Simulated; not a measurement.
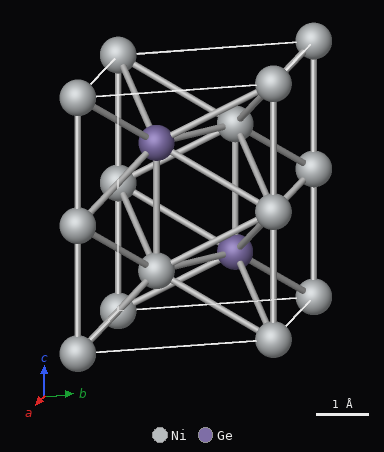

Ball-and-stick drawing of the structure, looking slightly off an axis. The conventional unit cell is drawn as a box. Cell: a = 4.03 Å, b = 4.03 Å, c = 5.10 Å, α = 90.00°, β = 90.00°, γ = 120.00°.

Origin of the cell: a structure listed in the Materials Project. Earlier steps of the study may have refined or changed the cell and positions. It was the input of a calculation with the program.

Characterise what is shown.

Answer. Composition: Ni2Ge. The lattice is primitive hexagonal and the space group P6_3/mmc (No. 194). Its structure type: Ni₂In type. One cell contains 4 Ni, 2 Ge, 6 atoms in all. About every Ge there are eleven Ni at about 2.3 to 2.7 Å. Ni takes two kinds of site: 2d with six Ni and five Ge (about 2.7 Å to Ni, 2.3 to 2.6 Å to Ge); 2a with eight Ni and six Ge (about 2.6 to 2.7 Å to Ni, 2.7 Å to Ge). The bonds build a three-dimensional framework.

Setup: unnamed code, DFT r2SCAN, scalar-relativistic, plane waves, PAW; a 500 eV plane-wave basis, k-points on a 12×12×8 grid, Gaussian smearing of 0.1 eV, no spin polarisation (a spin-restricted run, not always the ground state).

Is it conducting or gapped at this level?

Answer. No gap: in this calculation bands cross the Fermi level.

What charge does Bader's analysis assign to each element?

Answer. Ni -0.18 to +0.05 e; Ge +0.13 e.

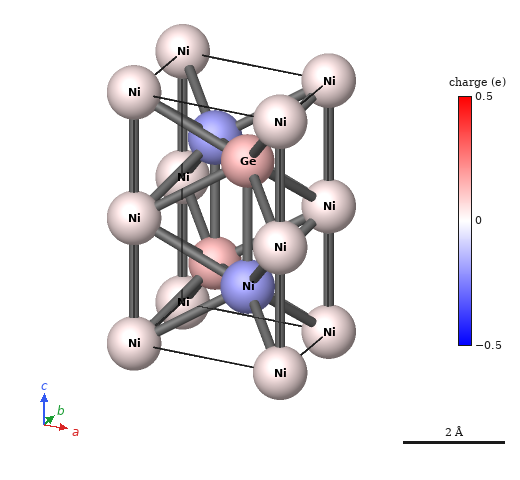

The atoms coloured by those charges. The run's cell of 6 atoms is drawn.

Are forces and stress small enough to call this relaxed?

Answer. No. All forces vanish to within 0.01 eV/Å. The pressure is -6.7 GPa, so the cell would contract.

Time and hardware: the r2SCAN single point behind this (6 atoms in its input) took 1.9 min of wall time on one thread of Intel Xeon 6975P-C (Granite Rapids), with a peak memory of 0.99 GiB. The command was `dft run input.yaml --threads 1 --pin off --max-ram 2560MiB --backend cpu --events-out ev --progress --plain --runs-dir out`. The host was shared, and the program was a development build.
